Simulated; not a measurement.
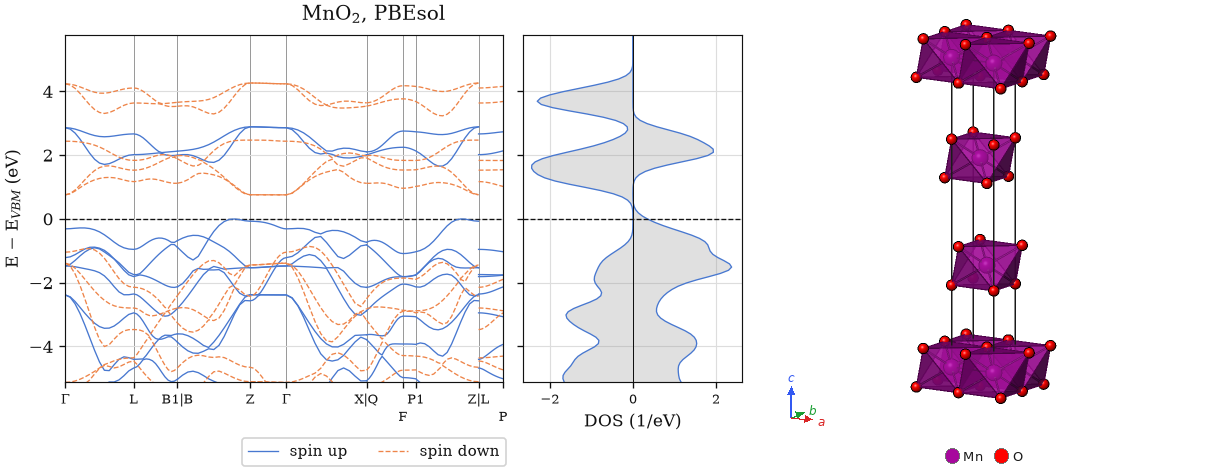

Band structure and density of states, beside the structure. Energies are counted from the top of the valence band. Spin-down states are drawn negative. The DOS curve is built from the levels of the k mesh with Gaussians 0.55 eV wide, which also blur the band edges; ripples of that width can come from the mesh.

The material is MnO2, space group R-3m (No. 166), 3 atoms in the primitive cell; a = 2.857 Å, c = 13.752 Å (hexagonal axes).

Level of theory: PBEsol, built-in PAW, collinear spin, ferromagnetic start, no spin-orbit coupling, 11×11×11 k mesh, 420 eV cutoff, Fermi-Dirac smearing of 0.05 eV.

Question: What does the band structure say about the gap?

Answer: The bands leave a gap. The gap along this path is 0.76 eV and indirect, from the valence-band top between B and Z to the conduction-band bottom at Γ; the smallest direct gap within one spin is 1.80 eV, at Γ. The top filled level has spin up and the bottom empty one spin down.

Question: What do the unequal spin channels mean for the moment?

Answer: The two spin channels differ: the cell has a net moment of 3.0 μB, with spin up in the majority.

The run ends ferromagnetic, with 3.00 μB a cell. A cell with one magnetic atom can't hold antiferromagnetic order, which such compounds often take. The PAW data sets were made with another functional. LDA, GGA and most meta-GGA functionals understate gaps. Most measured crystals of this composition in the Crystallography Open Database have another space group (No. 136). In reduced coordinates of the cell that was run, L is (0.5, 0, 0), B1 is (0.5, 0.188, −0.188), B is (0.812, 0.5, 0.188), Z is (0.5, 0.5, 0.5), X is (0.344, 0, −0.344), Q is (0.656, 0.344, 0), F is (0.5, 0.5, 0), P1 is (0.656, 0.656, 0.188) and P is (0.812, 0.344, 0.344).

Cost: a run of the PBEsol band structure behind this (3 atoms in its input) took 16 s (wall time) on one thread of Intel Xeon at 2.3 GHz, with a peak memory of 0.48 GiB. Launch command: `dft run input.yaml --threads 1 --pin off --max-ram 3584MiB --backend cpu --events-out ev --progress --plain --runs-dir out`. The host was shared, and the program was a development build.
